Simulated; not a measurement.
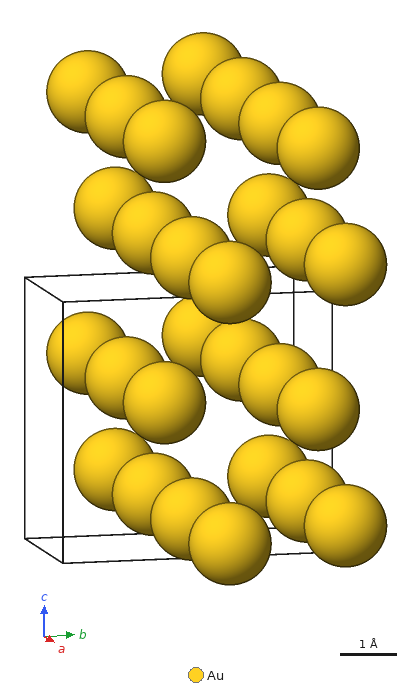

The starting point is solid Au (set up in Cmcm). The picture is a spheres-only view of the conventional cell (2 times the calculation's cell), repeated 3 × 1 × 2 with one cell outlined, seen slightly off an axis. Lengths and directions refer to the drawn axes.

Theory: DFT PBEsol, scalar-relativistic, plane waves, PAW. (plane-wave cutoff 420 eV; occupations gaussian; smearing width 0.1 eV; no spin polarisation) The k-mesh is chosen for each cell (16×16×10, 18×18×10).

Now this is done to it. Every gold atom is replaced by copper, which gives Cu. Cell and atoms are relaxed again (to zero pressure within 0.1 GPa, forces under 0.01 eV/Å).

**What does the calculation give for the changed structure?**

The volume per atom goes from 17.04 to 11.33 Å³. The volume changes by −33.5 %, with a 2.820 → 2.519 Å (−10.7 %), b 5.034 → 4.369 Å (−13.2 %), c 4.801 → 4.117 Å (−14.2 %). The space group (tolerance 0.01 Å) goes from Cmcm (No. 63) to P6_3/mmc (No. 194).

The changed structure in the same view:

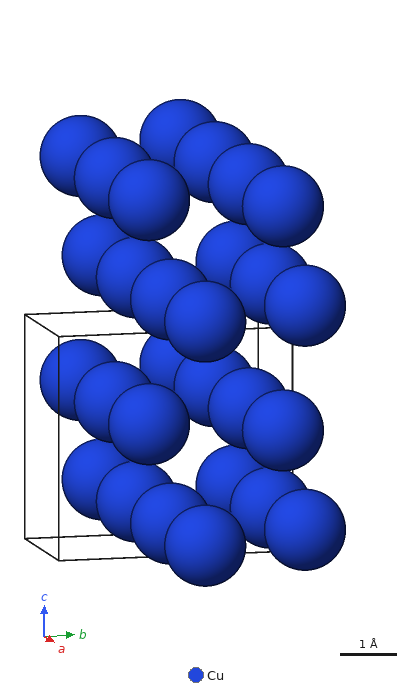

Cost: of two of the runs behind this (PBEsol cell relaxation; inputs of 2 atoms), the shorter needed 60 s of wall time and the longer 98 s, on one thread of AMD EPYC 7R13 (Zen 3), where recorded. Some hosts were shared, so the times are rough. The program was a development build.
